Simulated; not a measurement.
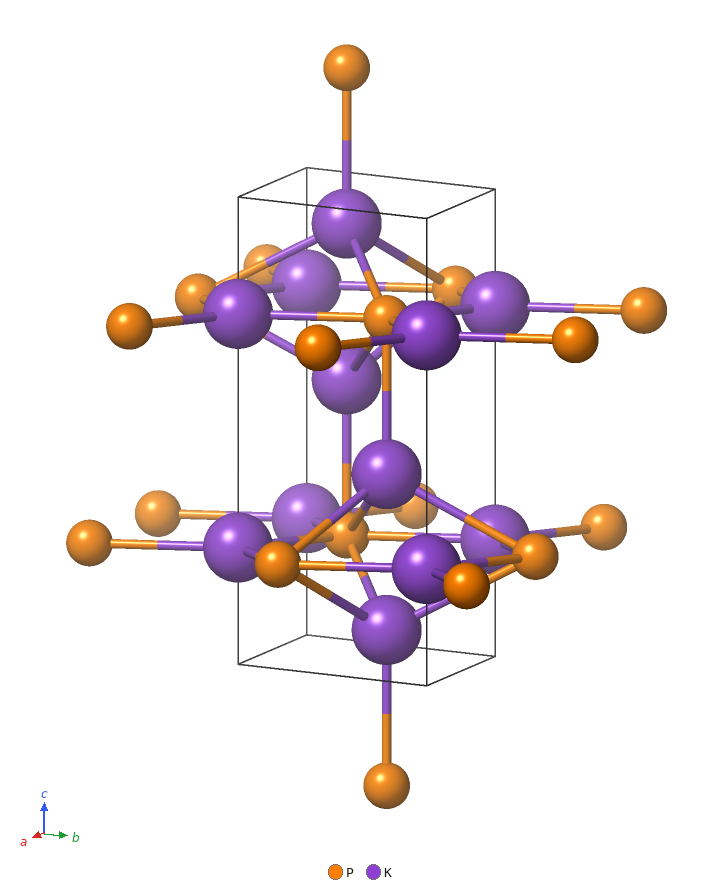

Crystal structure, ball-and-stick style, seen slightly off an axis. The lines enclose the simulation cell; boundary atoms appear with their images. Some atoms of the next cells are drawn as well.

```
CELL_PARAMETERS angstrom
2.84372 4.92546 0.00000
-2.84372 4.92546 0.00000
0.00000 0.00000 10.04370
ATOMIC_POSITIONS crystal
P 0.33330 0.33340 0.25000
P 0.66660 0.66670 0.75000
K 0.33330 0.33340 0.58330
K 0.66660 0.66670 0.08330
K 0.33330 0.33340 0.91670
K 0.66670 0.66670 0.41670
K 0.00000 0.00000 0.25000
K 0.00000 0.00000 0.75000
```

Computational set-up: unnamed code, DFT, PAW plane waves, LDA, an energy cutoff of 420 eV, a 7×7×4 mesh of k-points, Fermi-Dirac smearing of 0.1 eV, no spin polarisation.

State the Bader charges by element.

Answer. K +0.63 e; P -1.89 e.

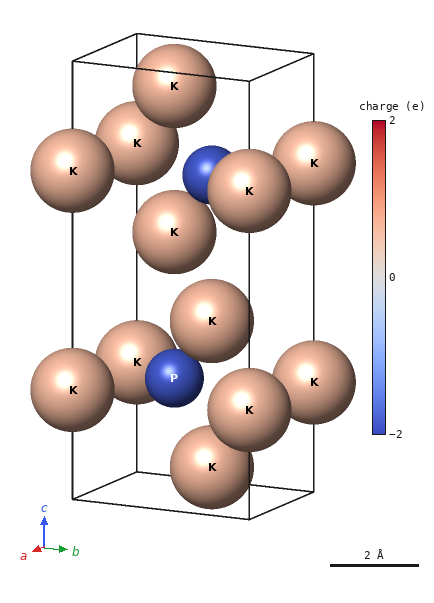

The atoms coloured by those charges.

Where the cell comes from: a structure as deposited in the Crystallography Open Database, scaled to 99.8 % of the listed volume. No relaxation was applied. It went into a calculation with the program.

Cost: the run behind this (8 atoms in its input) took 58 s (wall time) on one thread (processor not recorded). The program was a development build.
